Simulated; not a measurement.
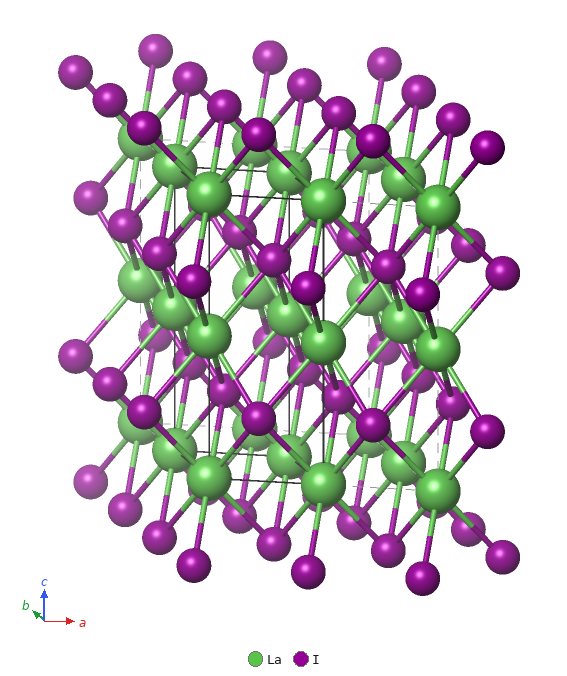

Drawn in the ball-and-stick manner and seen slightly off an axis. The drawing covers 2×2×1 cells, and the solid lines enclose one conventional unit cell. A few atoms beyond the faces are included. Cell: a = 3.929 Å, b = 3.929 Å, c = 9.809 Å, α = 90.00°, β = 90.00°, γ = 120.00°.

Caption:

- Formula: LaI.
- The symmetry is that of P6_3/mmc (No. 194), on a primitive hexagonal lattice.
- Structure type: nickel arsenide (NiAs) type.
- Counting shared atoms by their share gives 2 La, 2 I, or 4 atoms.
- The La atoms are each bonded to six I at about 3.3 Å. Each I atom has six La in a distorted trigonal prismatic arrangement at about 3.3 Å around it.
- The bonds build a three-dimensional framework.

The model was built from a structure as deposited in the Crystallography Open Database. The cell was then strained or its atoms displaced on purpose. The program was used for an electronic-structure calculation on it.

The run behind this (4 atoms in its input) took 18 s on one thread of Arm Neoverse V2, with a peak memory of 0.76 GiB. The command was `dft run input.yaml --threads 1 --pin off --max-ram 4096MiB --backend cpu --events-out ev --progress --plain --runs-dir out`. The host was shared, and the program was a development build.
